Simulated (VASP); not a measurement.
```
Ge
1.0
     2.82891    0.00000    2.82891
     0.00000    2.82891   -2.82891
    -5.65782    5.65782    5.65782
Ge
6
Direct
  0.33333 0.66667 0.04507
  0.00000 0.00000 0.37841
  0.66667 0.33333 0.71174
  0.33460 0.66764 0.28923
  0.00127 0.00097 0.62257
  0.66794 0.33430 0.95590
```

Space group R-3m (the symbol depends on the tolerance); changed on purpose from its base cell (atoms moved at random by about 0.05 A); not relaxed (largest force 0.7 eV/Å); computed pressure about 4 GPa in this cell.

The calculation used Kohn-Sham DFT of a periodic cell, PBE, VASP PAW PBE potentials, recommended (VASP).

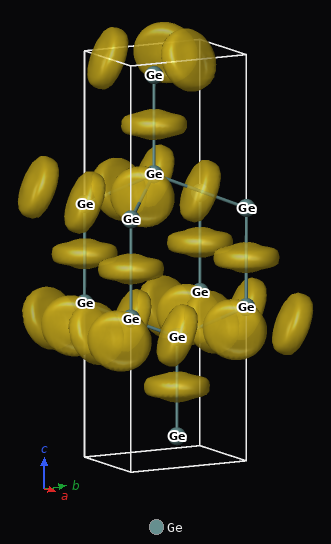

Ge. Isosurface of the electron localisation function at 0.6 (yellow), seen at an oblique angle. Only the valence region is drawn (cores and ρ < 0.01 e/Å³ removed). Sticks mark near contacts.

Core electrons are frozen (PAW), and the valence fields are smoothed inside the atomic spheres.

Question: Where are the electrons localised?

Answer: The surface consists of twelve regions between bonded Ge–Ge atoms (shared pairs), counted in one cell of 6 atoms. Any copies at cell faces, edges or corners count once.

Values along some short contacts:
Ge–Ge (2.39 Å): the ELF peaks at about 0.75 between the atoms; localised, covalent bonding. Ge–Ge (2.47 Å): the ELF peaks at about 0.80 between the atoms; a covalent bond.

Run time: the PBE single point behind this (2 atoms in its input) took 91 s of wall time on one MPI rank of Intel Xeon 6975P-C (Granite Rapids). The command was `mpirun -np 1 vasp_std > vasp.out`. The host was shared with other jobs, which can slow a run.
